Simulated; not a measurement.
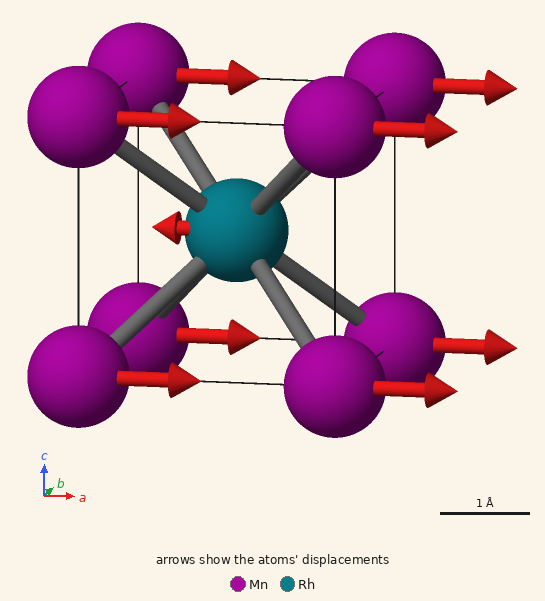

The lowest optical mode of crystalline MnRh, space group Pm-3m (No. 221), at the zone centre. The red arrows give the relative displacements of the atoms. A ball-and-stick model of the cell of the calculation, seen slightly off an axis.

These are results of an electronic-structure code, DFT PBEsol, scalar-relativistic, plane waves, PAW, not measurements.

The input:
```yaml
crystal:
  lattice:
    - [2.9878354407, 0.0, 0.0]
    - [0.0, 2.9878354407, 0.0]
    - [0.0, 0.0, 2.9878354407]
  atoms:
    - { symbol: Mn, position: [0.0, 0.0, 0.0], spin: 3.69 }
    - { symbol: Rh, position: [0.5, 0.5, 0.5], spin: 0.63 }
basis:
  ecutwfc: 420
kpoints:
  mp_grid: { grid: [14, 14, 14] }
hamiltonian:
  xc: pbesol
scf:
  occupations: { method: gaussian, width: 0.2 }
output:
  eigenvalues: true
  populations: true
magnetization:
  spin_polarized: true
phonons:
  method: dfpt
  eigenvectors: true
```

Run as
```bash
dft run input.yaml --threads 1 --pin off --max-ram 3072MiB --backend cpu --events-out ev --progress --plain --runs-dir out
```

The frequencies depend somewhat on the k-mesh and the smearing.

Q: Is this crystal at a minimum with respect to the drawn distortion?

A: Yes: this softest mode has a real frequency, and so have all others here. That speaks for this wave vector alone: the rest of the zone wasn't checked in this run. This is the T₁u mode (triply degenerate; one member of the set is drawn) at 232 cm⁻¹, the only optical level, infrared-active by symmetry. The Mn sublattice moves against the Rh sublattice, along a; the kinetic energy is shared as Mn 65 %, Rh 35 %. The crystal is a metal, so free carriers screen the infrared response.

Timing: a run of the PBEsol phonon calculation behind this needed 77 s of wall time on one thread of Arm Neoverse V2, with a peak memory of 1.1 GiB. The host was shared, so the time is rough. The program was a development build.
